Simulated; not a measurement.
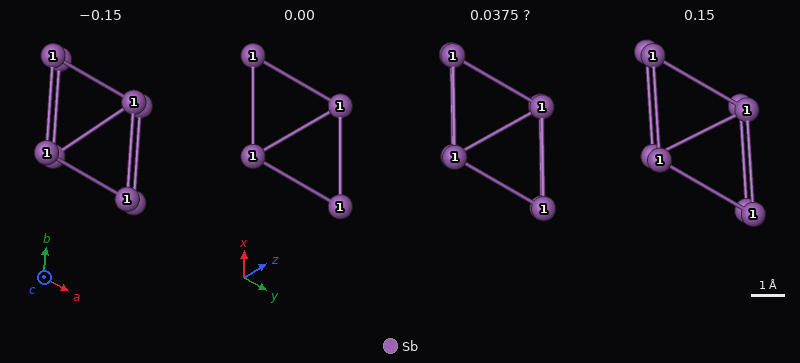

A scan of crystalline Sb (Im-3m): the cell is strained along y alone, with the atoms kept at their fractional coordinates. x, y and z are the Cartesian axes of the input. The picture is a ball-and-stick view of the cell of the calculation, seen along the c axis.

Method: DFT PBE+D3(BJ), scalar-relativistic, plane waves, PAW. (plane-wave cutoff 420 eV; k-point mesh 18 × 18 × 18; occupations gaussian; smearing width 0.15 eV; no spin polarisation). Energies (free energies at the smearing named) are counted from the cell as listed in its source, which wasn't relaxed.

```csv
strain,E − E(ref) (meV/atom)
−0.1500,196.9
−0.0750,40.1
0.0000,0.0
0.0375,?
0.1125,86.6
0.1500,136.9
```

**Fill in the missing row.**

A straight line between the two neighbours gives 28.9 meV/atom. A cubic through the four nearest rows (−0.0750, 0.0000, 0.1125, 0.1500) gives, with Lagrange weights, (−0.1000)(40.1) + (0.7500)(0.0) + (0.6000)(86.6) + (−0.2500)(136.9) = 13.7 meV/atom. The calculation gives 15.2 meV/atom, so the cubic is 1.5 meV/atom too low and the straight line 13.7 meV/atom too high, as the curve bends upwards here.

The whole profile:

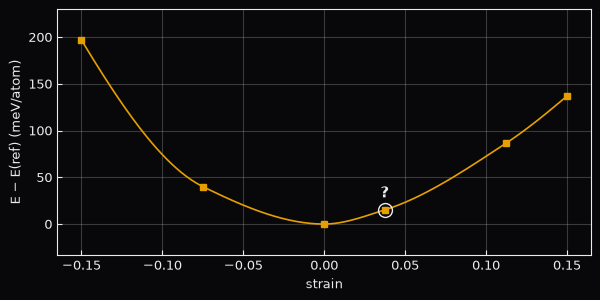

Time and hardware: 6 of the runs behind this (PBE+D3(BJ) single point) took 3 to 8.7 s of wall time each (median 7.4 s), on one thread (processor not recorded). The program was a development build.
